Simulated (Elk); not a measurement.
**ScF3: 7 runs along one coordinate**

System: ScF3 (Pm-3m, 4 atoms in the cell).
Method: Kohn-Sham DFT of a periodic cell, PBEsol, APW+lo converged, no spin polarisation (Elk 11.2.3 (patched build)).

The 7 runs differ only in the geometry, by an even scaling of the cell at fixed fractional positions. The structure derives from an entry of the Crystallography Open Database.

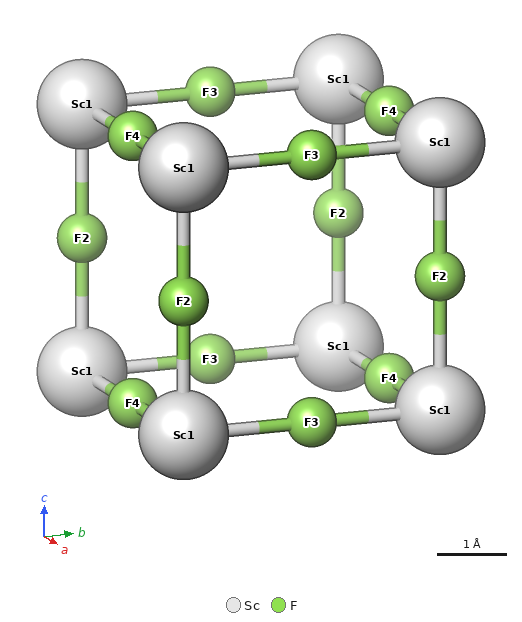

Figure 1. The structure of run 4 (ball-and-stick view of the cell of the calculation, seen slightly off an axis; atoms are numbered from 1 in the order of the input). An atom can appear more than once, as a periodic image.

## Input (elk.in) of run 4
```
tasks
  0

xctype
  22

rgkmax
  10.0

gmaxvr
  20.0

lmaxapw
  10

lmaxo
  8

nrmtscf
  1.5

nxlo
  2

lorbcnd
  .true.

nempty
  8

epspot
  1e-06

epsengy
  1e-05

maxscl
  120

stype
  3

swidth
  0.001837466

tforce
  .true.

sppath
  './'

avec
  7.58243158875 0.00000000000 0.00000000000
  0.00000000000 7.58243158875 0.00000000000
  0.00000000000 0.00000000000 7.58243158875

atoms
  2
  'Sc.in'
  1
  0.0000000000 0.0000000000 0.0000000000   0.000 0.000 0.000
  'F.in'
  3
  0.0000000000 0.0000000000 0.5000000000   0.000 0.000 0.000
  0.0000000000 0.5000000000 0.0000000000   0.000 0.000 0.000
  0.5000000000 0.0000000000 0.0000000000   0.000 0.000 0.000

ngridk
  7 7 7
```

## Species file Sc.in of run 4
```
 'Sc'                                       : spsymb
 'scandium'                                 : spname
  -21.0000                                  : spzn
   81949.61073                              : spmass
  0.436436E-06    1.9300    47.5162    500    : rminsp, rmt, rmaxsp, nrmt
   9                                        : nstsp
   1   0   1   2.00000  T                   : nsp, lsp, ksp, occsp, spcore
   2   0   1   2.00000  T
   2   1   1   2.00000  T
   2   1   2   4.00000  T
   3   0   1   2.00000  F
   3   1   1   2.00000  F
   3   1   2   4.00000  F
   3   2   2   1.00000  F
   4   0   1   2.00000  F
   1                                        : apword
    0.1500   0  F                           : apwe0, apwdm, apwve
   0                                        : nlx
   5                                        : nlorb
   0   2                                    : lorbl, lorbord
    0.1500   0  F                           : lorbe0, lorbdm, lorbve
    0.1500   1  F
   1   2                                    : lorbl, lorbord
    0.1500   0  F                           : lorbe0, lorbdm, lorbve
    0.1500   1  F
   2   2                                    : lorbl, lorbord
    0.1500   0  F                           : lorbe0, lorbdm, lorbve
    0.1500   1  F
   0   2                                    : lorbl, lorbord
    0.1500   0  F                           : lorbe0, lorbdm, lorbve
   -2.0100   0  T
   1   2                                    : lorbl, lorbord
    0.1500   0  F                           : lorbe0, lorbdm, lorbve
   -1.2267   0  T
```

## Species file F.in of run 4
```
 'F'                                        : spsymb
 'fluorine'                                 : spname
  -9.00000                                  : spzn
   34631.97045                              : spmass
  0.666667E-06    1.6100    28.4379    300    : rminsp, rmt, rmaxsp, nrmt
   4                                        : nstsp
   1   0   1   2.00000  T                   : nsp, lsp, ksp, occsp, spcore
   2   0   1   2.00000  F
   2   1   1   2.00000  F
   2   1   2   3.00000  F
   1                                        : apword
    0.1500   0  F                           : apwe0, apwdm, apwve
   0                                        : nlx
   4                                        : nlorb
   0   2                                    : lorbl, lorbord
    0.1500   0  F                           : lorbe0, lorbdm, lorbve
    0.1500   1  F
   1   2                                    : lorbl, lorbord
    0.1500   0  F                           : lorbe0, lorbdm, lorbve
    0.1500   1  F
   0   2                                    : lorbl, lorbord
    0.1500   0  F                           : lorbe0, lorbdm, lorbve
   -1.0894   0  T
   1   2                                    : lorbl, lorbord
    0.1500   0  F                           : lorbe0, lorbdm, lorbve
   -0.4142   0  T
```

Command:
```bash
OMP_NUM_THREADS=8 elk
```

Run 6 differs from it as follows:
```diff
-  7.58243158875 0.00000000000 0.00000000000
-  0.00000000000 7.58243158875 0.00000000000
-  0.00000000000 0.00000000000 7.58243158875
+  7.68221186805 0.00000000000 0.00000000000
+  0.00000000000 7.68221186805 0.00000000000
+  0.00000000000 0.00000000000 7.68221186805
```

## Results, with one run withheld

```csv
run,volume per atom (Å³),"free energy per atom, from the lowest run given (meV)",gap on the mesh (eV)
1,15.181,23.52,6.64
2,15.504,10.90,6.53
3,15.827,3.23,6.43
4,16.150,0.00,6.32
5,16.473,0.76,6.22
6,16.796,?,?
7,17.119,12.66,6.02
```

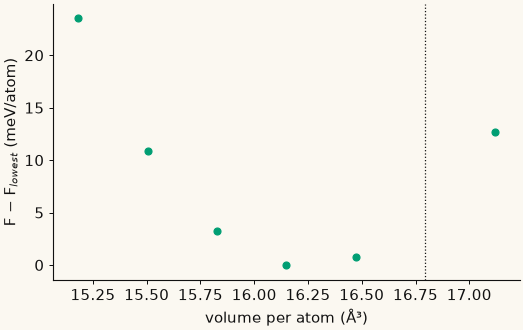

Figure 2. Free energy per atom of the runs given; the dotted line marks run 6.

What should run 6 give?

A cubic polynomial in V^(−2/3) (the Birch–Murnaghan form), fitted to the 6 runs given, misses them by under 0.01 meV per atom. With x = V^(−2/3) − 0.15735 Å⁻², it reads F = 0.78443 + 1316.6 x + 4.5441e+05 x² + 5.8053e+05 x³ (meV per atom). At run 6 it gives 5.10 meV per atom, and the run itself gives 5.10. The fit has its minimum at 16.246 Å³ per atom, where V d²F/dV² gives 96.3 GPa: the bulk modulus at this level, since symmetry fixes the shape and the positions. The gap on the mesh goes, without turning, from 6.64 eV in run 1 to 6.02 eV in run 7; run 6 has 6.12 eV. These are gaps of this functional on this mesh, which can miss the band edges; they aren't the measured gap.

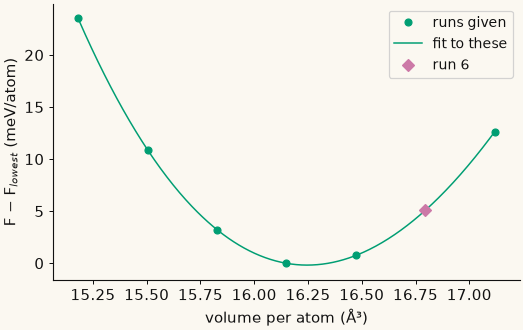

Figure 3. The fit and the withheld run.

## End of the output (run 6)
```
[...]
 total in muffin-tins        :    43.02533781
 total calculated charge     :    47.99993560
 total charge                :    48.00000000
 error                       :   0.6440397635E-04

┌──────────────────────────────┐
│ Self-consistent loop stopped │
└──────────────────────────────┘

Wrote STATE.OUT

Warning : forces can be off the total's slope at a low rgkmax or by a GGA

Forces :
 species :    1 (Sc)
  atom :    1
   Hellmann-Feynman          :     0.00000000    0.00000000    0.00000000
   IBS                       :    -0.00000000    0.00000000    0.00000000
   total force               :     0.00000000    0.00000000    0.00000000
   total magnitude           :     0.00000000
 species :    2 (F)
  atom :    1
   Hellmann-Feynman          :     0.00000000    0.00000000    0.00000000
   IBS                       :    -0.00000000   -0.00000000    0.00000000
   total force               :     0.00000000   -0.00000000    0.00000000
   total magnitude           :     0.00000000
  atom :    2
   Hellmann-Feynman          :     0.00000000    0.00000000    0.00000000
   IBS                       :    -0.00000000    0.00000000    0.00000000
   total force               :     0.00000000    0.00000000    0.00000000
   total magnitude           :     0.00000000
  atom :    3
   Hellmann-Feynman          :    -0.00000000    0.00000000    0.00000000
   IBS                       :     0.00000000   -0.00000000    0.00000000
   total force               :    -0.00000000   -0.00000000    0.00000000
   total magnitude           :     0.00000000
```

The program warns: forces can be off the total's slope: 2 to 8 per cent in diamond at rgkmax 7 and under, 4e-4 Ha/bohr in iron by PBE: check them with a larger rgkmax.

Cost: 7 timed runs behind this (PBEsol equation of state; inputs of 4 atoms) needed 91 s to 2 min of wall time each (median 96 s), on 8 threads of Intel Xeon Platinum 8488C (Sapphire Rapids). The hosts were shared with other jobs, which can slow a run.
